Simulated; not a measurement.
Cell and atoms:

```cif
data_structure
_symmetry_space_group_name_H-M 'P 1'
_symmetry_Int_Tables_number 1
_cell_length_a 7.3875
_cell_length_b 7.3875
_cell_length_c 7.3875
_cell_angle_alpha 78.925
_cell_angle_beta 78.925
_cell_angle_gamma 78.925
_cell_volume 383.23
loop_
_atom_site_label
_atom_site_type_symbol
_atom_site_fract_x
_atom_site_fract_y
_atom_site_fract_z
_atom_site_occupancy
Fe1 Fe 0.00000 0.00000 0.00000 1
Al1 Al 0.66807 0.33460 0.00113 1
Al2 Al 0.00046 0.67033 0.33412 1
Al3 Al 0.00046 0.33419 0.67027 1
Al4 Al 0.66804 0.00120 0.33454 1
Al5 Al 0.33444 0.66857 0.00094 1
Al6 Al 0.33449 0.33528 0.33520 1
Al7 Al 0.67038 0.67046 0.67039 1
Al8 Al 0.33444 0.00102 0.66849 1
Al9 Al 0.72368 0.05508 0.72250 1
Al10 Al 0.39123 0.39047 0.72431 1
Al11 Al 0.72367 0.72255 0.05501 1
Al12 Al 0.72462 0.39109 0.39103 1
Al13 Al 0.38970 0.05555 0.05548 1
Al14 Al 0.05621 0.72138 0.72132 1
Al15 Al 0.05598 0.39118 0.05613 1
Al16 Al 0.39123 0.72438 0.39040 1
Al17 Al 0.05598 0.05620 0.39112 1
N1 N 0.86558 0.86271 0.86266 1
N2 N 0.54134 0.20732 0.87406 1
N3 N 0.87417 0.54190 0.20847 1
N4 N 0.87417 0.20853 0.54185 1
N5 N 0.54134 0.87413 0.20725 1
N6 N 0.20864 0.54088 0.87375 1
N7 N 0.20804 0.20809 0.20803 1
N8 N 0.54172 0.54175 0.54168 1
N9 N 0.20863 0.87382 0.54081 1
N10 N 0.92461 0.27967 0.92751 1
N11 N 0.59365 0.59415 0.93109 1
N12 N 0.92459 0.92759 0.27960 1
N13 N 0.93105 0.59358 0.59351 1
N14 N 0.59594 0.26420 0.26413 1
N15 N 0.27747 0.92502 0.92493 1
N16 N 0.26330 0.59684 0.26369 1
N17 N 0.59365 0.93115 0.59409 1
N18 N 0.26331 0.26376 0.59677 1
```

> Describe what this structure looks like.

The solid is Al₁₇FeN₁₈. In the cell are 17 Al, 1 Fe, 18 N, which makes 1 formula unit. Each Fe has four N in a tetrahedral arrangement at 2.02 to 2.05 Å. Each Al atom is coordinated by four N in a tetrahedral arrangement at 1.86 to 1.94 Å. The bonds build a three-dimensional framework.

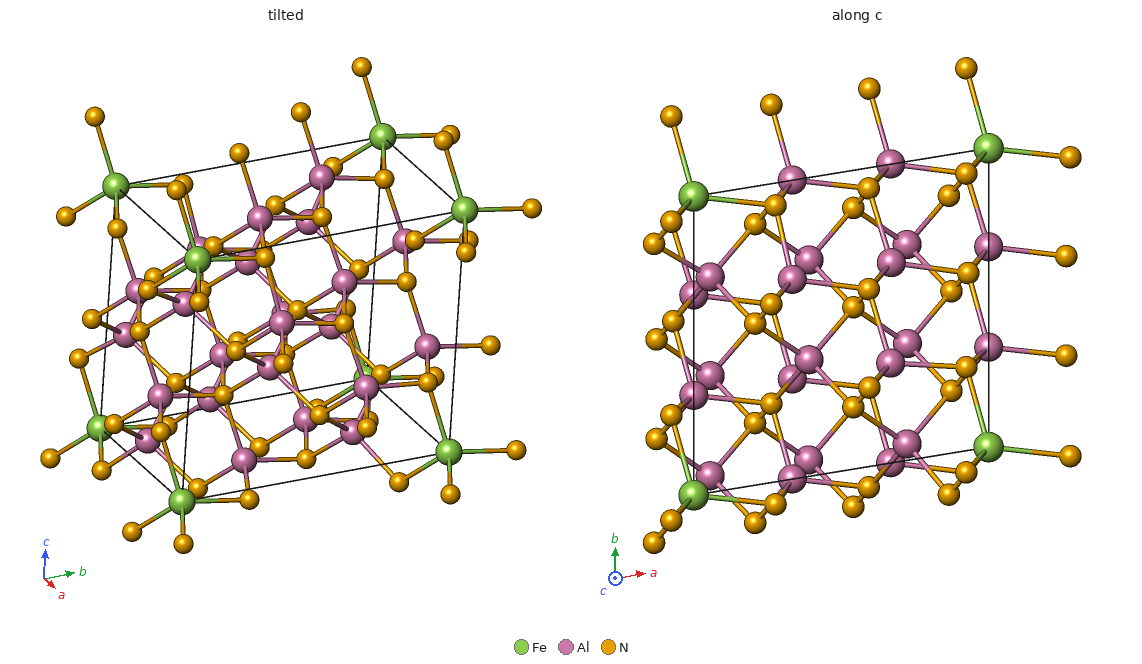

Crystal structure, ball-and-stick style, seen slightly off an axis and along the c axis. The simulation cell is outlined; an atom on or near a face, edge or corner is repeated at each equivalent position. A few atoms beyond the faces are included.

Origin of the cell: a structure listed in the Materials Project, repeated into a supercell with a point defect put in. The atoms were relaxed in a fixed cell with DFT PBE, scalar-relativistic, plane waves, PAW.

Timing: the PBE relaxation behind this (36 atoms in its input) needed 62 s of wall time on 4 threads of Arm Neoverse V2, with a peak memory of 1.2 GiB. Command: `dft run input.yaml --threads 4 --pin off --max-ram 10240MiB --backend cpu --events-out ev --progress --plain --runs-dir out`. The host was shared, and the program was a development build.
